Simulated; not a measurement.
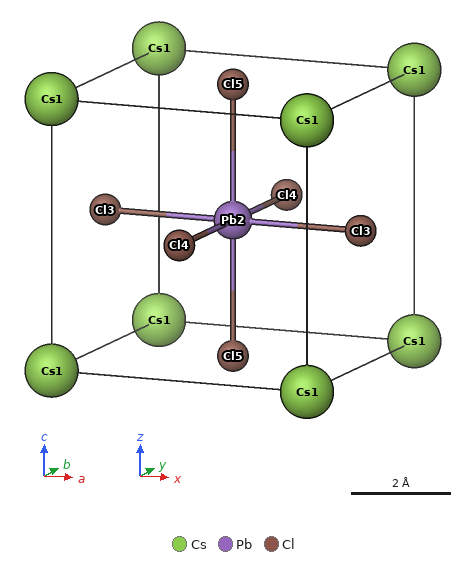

Energy scan for crystalline CsPbCl3 (Pm-3m), in which the ratio of the cell's length along [111] to its lengths across, counted as 1 for the reference, is changed at fixed volume (a trigonal path), with the atoms kept at their fractional coordinates. x, y and z are the Cartesian axes of the input. The picture shows the reference cell. Style: ball-and-stick. Shown: the cell of the calculation, slightly off an axis.

Theory: DFT PBEsol, scalar-relativistic, plane waves, PAW. Settings: plane-wave cutoff 420 eV; k-point mesh 6 × 6 × 6; occupations gaussian; smearing width 0.05 eV; no spin polarisation. Energies (free energies at the smearing named) are counted from the cell as listed in its source, which wasn't relaxed.

```
CELL_PARAMETERS angstrom
5.60500 0.00000 0.00000
0.00000 5.60500 0.00000
0.00000 0.00000 5.60500
ATOMIC_POSITIONS crystal
Cs 0.00000 0.00000 0.00000
Pb 0.50000 0.50000 0.50000
Cl 0.00000 0.50000 0.50000
Cl 0.50000 0.00000 0.50000
Cl 0.50000 0.50000 0.00000
```

> What energies does the calculation give (the relative ratio: 0.50, 0.60, 0.71, 0.85, 0.93, 1.00, 1.08, 1.20, 1.41, 1.70, 2.00)?

```
axial ratio over its reference value  energy change (meV/atom)
                                0.50                       560
                                0.60                       255
                                0.71                        99
                                0.85                        19
                                0.93                         4
                                1.00                         0
                                1.08                         4
                                1.20                        23
                                1.41                        96
                                1.70                       293
                                2.00                       620
```

Of the computed points the lowest is at the relative ratio 1.00, 0 meV/atom. The end points stand at 560 meV/atom (0.50) and 620 meV/atom (2.00). The distortion takes the space group from Pm-3m to R-3m. At the relative ratio 2.00 the cell of the drawing goes a 5.605 → 6.291 Å, b 5.605 → 6.291 Å, c 5.605 → 6.291 Å, α 90.0° → 60.0°, β 90.0° → 60.0°, γ 90.0° → 60.0°.

The computed profile:

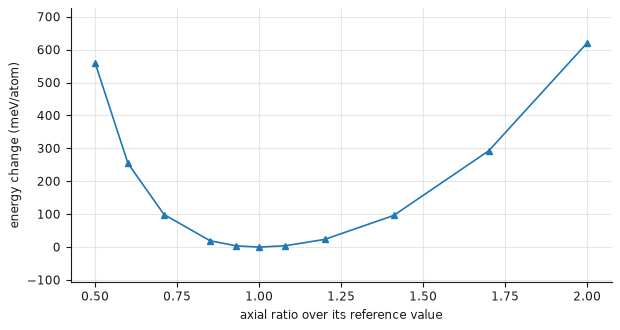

Run times: 11 of the runs behind this (PBEsol single point; inputs of 5 atoms) took 7.2 to 13 s of wall time each (median 9.2 s), on one thread of Arm Neoverse V1. Launch command: `dft run input.yaml --threads 1 --pin off --max-ram 2560MiB --backend cpu --events-out ev --progress --plain --runs-dir out`. The hosts were shared with other jobs. The program was a development build.
